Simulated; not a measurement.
# KZnP: geometry relaxation (part 2 of 2)

Continued. System: KZnP (6 atoms in the cell). Method: DFT with PBE, PAW plane waves, no spin polarisation; cutoff 420 eV, 5×5×2 k-mesh, Fermi–Dirac smearing. The structure derives from an entry of the Crystallography Open Database.

Geometry of the input (Å; fractional positions):
```
2.0520  3.5541  0.0000
-2.0520  3.5541  0.0000
0.0000  0.0000  10.1746
P  0.3333  0.3334  0.2500
P  0.6666  0.6667  0.7500
Zn 0.3333  0.3334  0.7500
Zn 0.6666  0.6667  0.2500
K  0.0000  0.0000  0.0000
K  0.0000  0.0000  0.5000
```

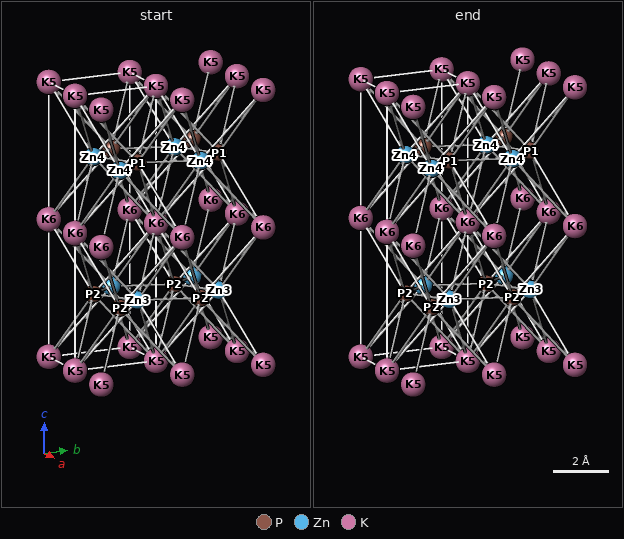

**Figure 1.** Before (left) and after (right) the relaxation, at one scale (ball-and-stick view of the reduced cell, repeated 2 × 2 × 1, seen slightly off an axis). After 2 geometry steps the energy has fallen by 2.0 meV per cell of the calculation. All forces vanish by symmetry, so only the cell relaxes. Pressure: 0.12 GPa at the start and 0.00 GPa at the end. No atom moves by more than 0.005 Å relative to the cell. The volume changes by +0.8 %, with a = b 4.104 → 4.100 Å (−0.1 %), c 10.175 → 10.275 Å (+1.0 %). Distances before and after: Zn3–K5 3.476 → 3.493 Å, P1–K5 3.476 → 3.493 Å. The space group stays P6_3/mmc (No. 194). A last SCF at the same geometry on a re-selected plane-wave basis shifts the energy by −0.3 meV per cell of the calculation. (Atoms are counted from 1 in the order of the input.)

```
basis re-selected at this cell: Δ(F+E_penalty+E_count) = -2.597e-4 eV, ΔP = +0.000 GPa vs the last step (what re-selecting the basis moved, of the pressure what is left beyond the Pulay correction that the steps carried, after the strain that the cell walked since its last selection, with what the two solves' SCF thresholds leave and, on support functions, any second-order correction that the steps lacked; it is no measure of the basis error at this ecutwfc). This SCF's stress stands 4.21e-3 GPa from its target on what of the cell is left free (relax.cell.stress_tol is 5.00e-2 GPa) and its largest allowed force component is 1.26e-16 eV/Å (relax.f_tol is 1.00e-2 eV/Å): within both
SCF converged after 6 iterations
Free energy (F): -11227.813429 eV
Harris-Foulkes:  -11227.813429 eV  (|F-HF|=4.29e-10)
Internal energy: -11227.811958 eV  (E = F + TS)
E sigma→0 (E₀):  -11227.812693 eV
Entropy (-TS):   -0.001471 eV (-0.245 meV/atom)
Fermi energy:    6.198687 eV
--- Per-component energies (eV) ---
  E_band       = -196.551956
  E_kinetic    = 909.776788
  E_local      = -5333.655318  (includes V_loc(G=0)·N_el)
  E_nonlocal   = 1314.049441
  E_hartree    = 2162.804556
  E_xc         = -668.820774
  E_vxc        = -556.514388  (∫ρ·V_xc dr)
  E_paw        = -6351.685154  (= ΣΔE_a)
  E_vpaw       = -855.816838  (= ΣTr[D̂ρ^β])
  E_aug_tail   = -0.000722  (compensation charges beyond the density's cutoff)
  E_ewald      = -3260.280775
  E_smearing   = -0.001471  (= −TS)
  E_closure    = 0.000000  (closes the sum)
  Σ components = -11227.813429   (vs F -11227.813429, Δ=0.00e0)
--- Forces (eV/Å), atoms counted from 1 ---
  atom   1  P      0.00000000     0.00000000     0.00000000
  atom   2  P      0.00000000    -0.00000000    -0.00000000
  atom   3  Zn     0.00000000     0.00000000     0.00000000
  atom   4  Zn     0.00000000    -0.00000000    -0.00000000
  atom   5  K      0.00000000     0.00000000    -0.00000000
  atom   6  K      0.00000000     0.00000000    -0.00000000
  max |Σ_I F_I| component: 1.85e-16 eV/Å
--- Stress (GPa, compression-positive) ---
        0.003286      -0.000000       0.000000
       -0.000000       0.003286      -0.000000
        0.000000      -0.000000       0.004213
  P = ⅓ Tr σ = 0.0036 GPa (0.036 kbar)
--- Band table (eV; the first three rows and the last of 10) ---
  k-point 0: bands = ["-24.8330", "-24.8323", "-8.4134", "-8.3195", "-8.2834", "-8.2834", "-8.2815", "-8.2815", "-4.8254", "-4.5791", "-1.3333", "-1.3333", "-1.3283", "-1.3283", "-1.0938", "-1.0938", "-1.0884", "-1.0884", "-1.0585", "-0.9999", "2.6557", "3.9547", "5.5900", "5.5900", "5.6977", "5.6977", "6.5381", "7.3110", "8.0458", "9.6096", "9.9914", "9.9914"]
  k-point 1: bands = ["-24.8327", "-24.8327", "-8.3675", "-8.3675", "-8.2824", "-8.2824", "-8.2824", "-8.2824", "-4.7029", "-4.7029", "-1.3308", "-1.3308", "-1.3308", "-1.3308", "-1.0911", "-1.0911", "-1.0911", "-1.0911", "-1.0320", "-1.0320", "3.1992", "3.1992", "5.6424", "5.6424", "5.6424", "5.6424", "7.1581", "7.1581", "8.5739", "8.5739", "10.2910", "10.2910"]
  k-point 2: bands = ["-24.8271", "-24.8265", "-8.3755", "-8.3677", "-8.3578", "-8.3040", "-8.3004", "-8.2984", "-4.5248", "-4.3705", "-1.3304", "-1.3278", "-1.2687", "-1.2650", "-1.1269", "-1.1195", "-1.0978", "-1.0930", "-1.0162", "-0.9636", "3.1622", "3.3933", "3.4602", "4.1758", "5.0075", "5.0430", "7.5618", "8.3146", "9.0099", "9.1329", "9.6070", "10.5453"]
  k-point 9: bands = ["-24.8143", "-24.8143", "-8.4794", "-8.4794", "-8.3811", "-8.3811", "-8.2845", "-8.2845", "-3.7817", "-3.7817", "-1.2612", "-1.2612", "-1.1742", "-1.1742", "-1.1273", "-1.1273", "-1.1141", "-1.1141", "-0.6243", "-0.6243", "0.9626", "0.9626", "3.0888", "3.0888", "4.8368", "4.8368", "7.3612", "7.3612", "9.5881", "9.5881", "10.8782", "10.8782"]
--- Relaxed structure (3 steps of the walk, 3 accepted, 1 SCFs on fresh bases) ---
  F+E_penalty+E_count = -11227.81342854 eV   max|allowed force component| = 1.264e-16 eV/Å   (the final SCF, on the basis selected at the relaxed cell)
  cell:  # Å, volume = 149.5596 Å³
    - [2.0498213164891106, 3.550394666596863, 0.0]
    - [-2.0498213164891106, 3.550394666596863, 0.0]
    - [0.0, 0.0, 10.275234688103838]
  atoms:
    - { symbol: P, position: [0.3333333333333333, 0.3333333333333333, 0.25] }
    - { symbol: P, position: [0.6666666666666666, 0.6666666666666666, 0.7499999999999999] }
    - { symbol: Zn, position: [0.3333333333333333, 0.3333333333333333, 0.7499999999999999] }
    - { symbol: Zn, position: [0.6666666666666666, 0.6666666666666666, 0.25] }
    - { symbol: K, position: [-3.392197547164022e-17, -2.2619167823478836e-17, -2.8745179521663425e-37] }
    - { symbol: K, position: [-3.392197547164022e-17, -2.2619167823478836e-17, 0.5] }
```

**Trajectory as extended XYZ (Å, eV, eV/Å), 4 frames, from step=1 to step=4**
```
6
Lattice="2.0520 3.5541 0.0000 -2.0520 3.5541 0.0000 0.0000 0.0000 10.1746" Properties=species:S:1:pos:R:3:forces:R:3 step=1 energy=-11227.81121 pressure_GPa=0.12
P     0.0000    2.3694    2.5436    0.0000   0.0000   0.0000
P     0.0000    4.7388    7.6309    0.0000   0.0000   0.0000
Zn    0.0000    2.3694    7.6309    0.0000   0.0000   0.0000
Zn    0.0000    4.7388    2.5436    0.0000   0.0000   0.0000
K     0.0000    0.0000    0.0000    0.0000   0.0000   0.0000
K     0.0000    0.0000    5.0873    0.0000   0.0000   0.0000
6
Lattice="2.0506 3.5518 0.0000 -2.0506 3.5518 0.0000 0.0000 0.0000 10.2356" Properties=species:S:1:pos:R:3:forces:R:3 step=2 energy=-11227.81291 pressure_GPa=0.05
P     0.0000    2.3679    2.5589    0.0000   0.0000   0.0000
P     0.0000    4.7357    7.6767    0.0000   0.0000   0.0000
Zn    0.0000    2.3679    7.6767    0.0000   0.0000   0.0000
Zn    0.0000    4.7357    2.5589    0.0000   0.0000   0.0000
K     0.0000    0.0000    0.0000    0.0000   0.0000   0.0000
K     0.0000    0.0000    5.1178    0.0000   0.0000   0.0000
6
Lattice="2.0498 3.5504 0.0000 -2.0498 3.5504 0.0000 0.0000 0.0000 10.2752" Properties=species:S:1:pos:R:3:forces:R:3 step=3 energy=-11227.81317 pressure_GPa=0.00
P     0.0000    2.3669    2.5688    0.0000   0.0000   0.0000
P     0.0000    4.7339    7.7064    0.0000   0.0000   0.0000
Zn    0.0000    2.3669    7.7064    0.0000   0.0000   0.0000
Zn    0.0000    4.7339    2.5688    0.0000   0.0000   0.0000
K     0.0000    0.0000    0.0000    0.0000   0.0000   0.0000
K     0.0000    0.0000    5.1376    0.0000   0.0000   0.0000
6
Lattice="2.0498 3.5504 0.0000 -2.0498 3.5504 0.0000 0.0000 0.0000 10.2752" Properties=species:S:1:pos:R:3:forces:R:3 step=4 energy=-11227.81343 pressure_GPa=0.00
P     0.0000    2.3669    2.5688    0.0000   0.0000   0.0000
P     0.0000    4.7339    7.7064    0.0000   0.0000   0.0000
Zn    0.0000    2.3669    7.7064    0.0000   0.0000   0.0000
Zn    0.0000    4.7339    2.5688    0.0000   0.0000   0.0000
K     0.0000    0.0000    0.0000    0.0000   0.0000   0.0000
K     0.0000    0.0000    5.1376    0.0000   0.0000   0.0000
```

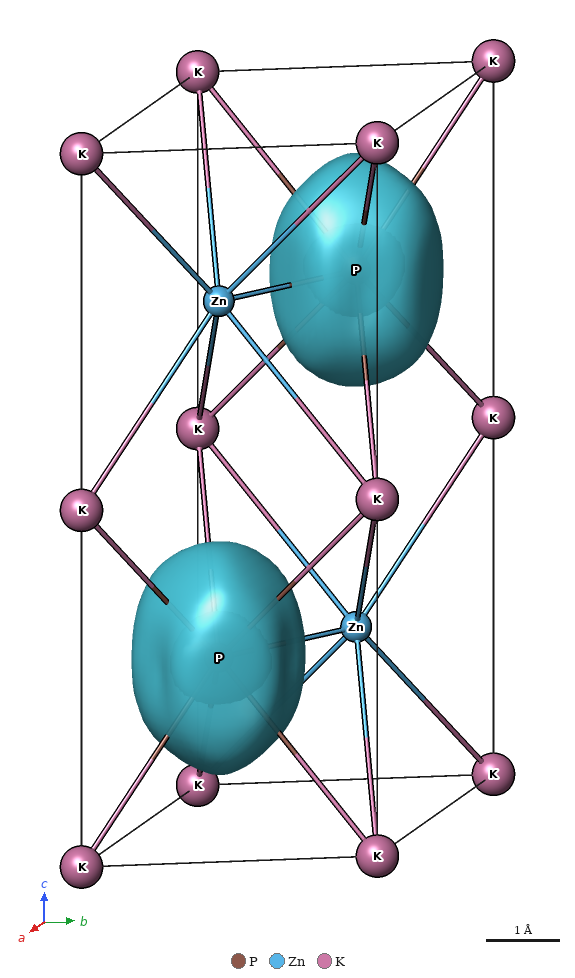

**Figure 2.** Isosurface of the electron localisation function at 0.7 (cyan), seen at an oblique angle. Core shells and regions of very low density are left out. Sticks mark near contacts. The outline is the cell set on symmetry axes. Along the contacts the grid gives the following. Zn–P (2.37 Å): the ELF is about 0.65 at the midpoint. K–Zn (3.49 Å): the ELF is about 0.05 at the midpoint. In a PAW calculation such maps are meaningful between the atoms, not at the nuclei.

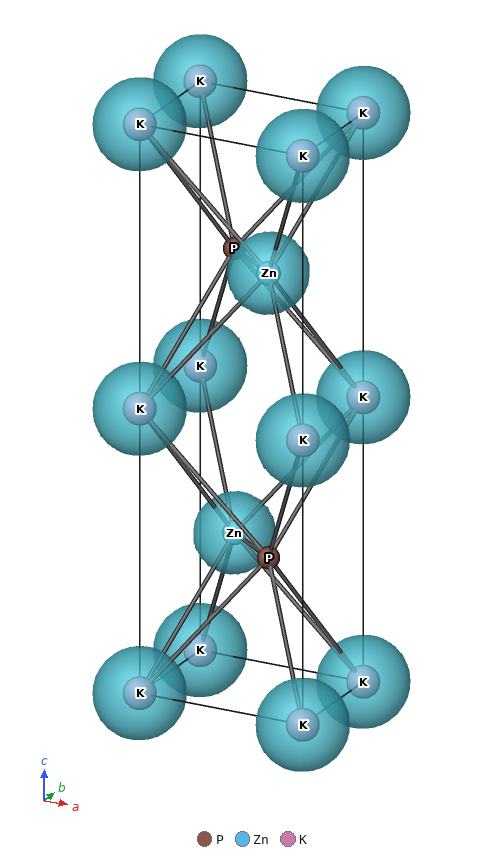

**Figure 3.** Isosurface of the valence pseudo-density at 1 e/Å³ (cyan), seen slightly off an axis. Sticks mark near contacts. The outline is the cell set on symmetry axes. At this value the density breaks into separate islands; it holds about 55 % of the electrons treated as valence (semicore included). It is pinched off along the Zn–P (2.37 Å), K–Zn (3.49 Å) and K–P (3.49 Å) contacts. On the grid the lowest density along these lines, outside the cores, is 0.47 e/Å³ (Zn–P, 2.37 Å), 0.05 e/Å³ (K–Zn, 3.49 Å) and 0.06 e/Å³ (K–P, 3.49 Å).

**Results in brief**

| quantity | value |
| --- | --- |
| outcome | converged |
| space group (tolerance 0.01 Å) | P6₃/mmc (194) |
| electrons treated | 52 |
| free energy | −11227.8134 eV |
| Fermi energy | 6.199 eV |
| pressure | 0.00 GPa |
| final volume | 149.56 Å³ |
| largest force (length of the vector) at the end | under 0.001 eV/Å |
| final cell | a = 4.100 Å, b = 4.100 Å, c = 10.275 Å, α = 90.00°, β = 90.00°, γ = 60.00° |
| hardware | 1 thread of Arm Neoverse V2, 112 GiB of memory available, shared host |
| wall time | 15 s |
| peak memory | 0.41 GiB |

The program warns: the structure was made exactly symmetric.
